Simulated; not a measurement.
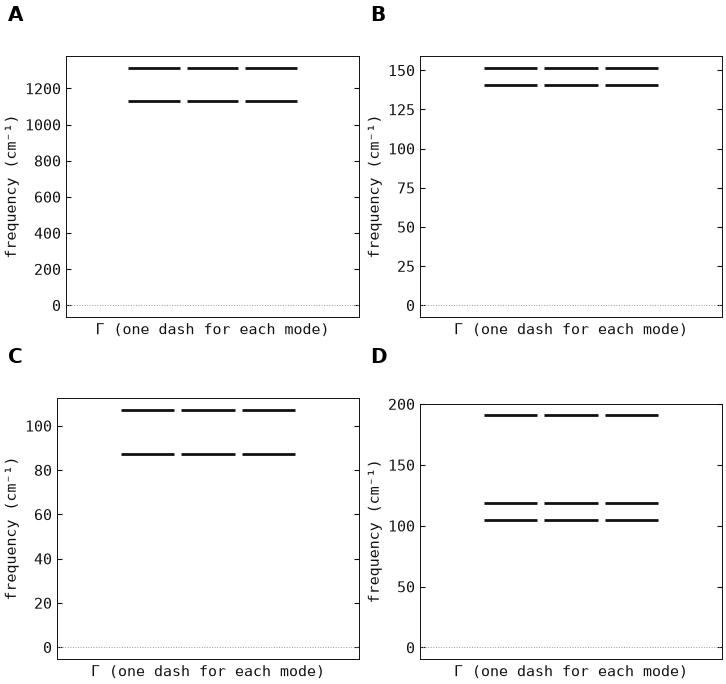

Each panel shows the zone-centre optical phonon frequencies (the three acoustic modes are left out) for one of these solids: InPt₃, Pm-3m (No. 221), 15.6 Å³/atom; NbH₂, Fm-3m (No. 225), 7.6 Å³/atom; Sb₂Au, Fm-3m (No. 225), 25.3 Å³/atom; Sn₂Pt, Fm-3m (No. 225), 21.5 Å³/atom.

Computed with an electronic-structure code: harmonic phonon frequencies at the zone centre with atoms at rest in the given cell, without the long-range term of polar modes, the three translations left out, imaginary frequencies are negative; plane waves with PAW datasets, Γ-centred k mesh. Level: LDA, no spin polarisation.

> Match the panels to the solids.

A is NbH₂ (modes from 1131.9 to 1313.0 cm⁻¹); B is Sn₂Pt (modes from 140.6 to 151.4 cm⁻¹); C is Sb₂Au (modes from 87.3 to 107.1 cm⁻¹); D is InPt₃ (modes from 104.8 to 190.7 cm⁻¹).

For InPt₃, limits of the calculation: metal sensitive to the k mesh.

For NbH₂, limits of the calculation: metal sensitive to the k mesh.

For Sb₂Au, limits of the calculation: metal sensitive to the k mesh.

For Sn₂Pt, limits of the calculation: metal sensitive to the k mesh.

Cost: 4 timed runs behind this (LDA phonon) took 25 s to 3.2 min of wall time each, on one thread of various Arm Neoverse and Intel Xeon processors. Launch command: `dft run input.yaml --threads 1 --pin off --max-ram 3072MiB --backend cpu --events-out ev --progress --plain --runs-dir out`. The hosts were shared with other jobs. The program was a development build.
